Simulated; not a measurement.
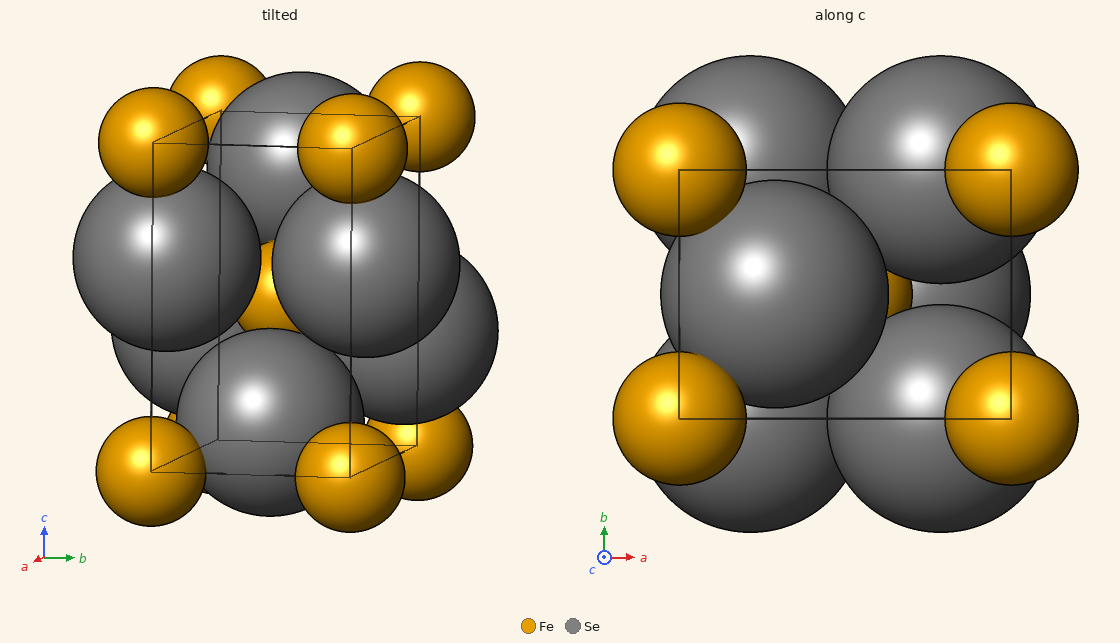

Space-filling representation of a periodic structure, projected slightly off an axis and along the c axis. The wireframe shows the conventional unit cell.

FeSe₂, space group P2/m (No. 10), a = 4.783 Å, b = 3.583 Å, c = 5.760 Å, α = 90.00°, β = 91.68°, γ = 90.00°. The model was built from a structure listed in the Materials Project. The cell was then strained or its atoms displaced on purpose. An electronic-structure calculation with the program was run on it.

This one geometry was computed with an electronic-structure code (DFT, plane waves, PAW) at three levels of theory: r2SCAN, HSE06 and PBE. It was relaxed with r2SCAN and then strained.

Q: Which level gives the highest pressure at this volume, and what does that say about its equilibrium volume?

A: Highest: PBE (1.5 GPa), which points to the largest equilibrium volume. Lowest, with the smallest volume: HSE06 (-0.4 GPa). Levels within 0.5 GPa of each other can't be told apart.

Q: How does the band gap change with the level of theory?

A: PBE: a gap of 0.33 eV, indirect; r2SCAN: a gap of 0.78 eV, indirect; HSE06: a gap of 1.61 eV, indirect.

Q: Collect the results in a table.

A:
| level | cutoff (eV) | k-mesh of the run's cell | gap (eV) | pressure (GPa) |
| --- | --- | --- | --- | --- |
| r2SCAN | 500 | 6×4×8 | 0.78 | 0.2 |
| HSE06 | 420 | 4×4×4 | 1.61 | -0.4 |
| PBE | 420 | 6×4×8 | 0.33 | 1.5 |

Gaps are taken on the k-mesh, the band path or extra points of each run.

Wall times with 6 atoms in the input: PBE single point, 5.5 s; r2SCAN single point, 16 s; HSE06 single point, 2.2 min. They ran on 4 threads of Arm Neoverse V2. Launch command: `dft run input.yaml --threads 4 --pin off --max-ram 4608MiB --backend cpu --events-out ev --progress --plain --runs-dir out`. Each time covers all that its run computed. The hosts were shared with other jobs. The program was a development build.
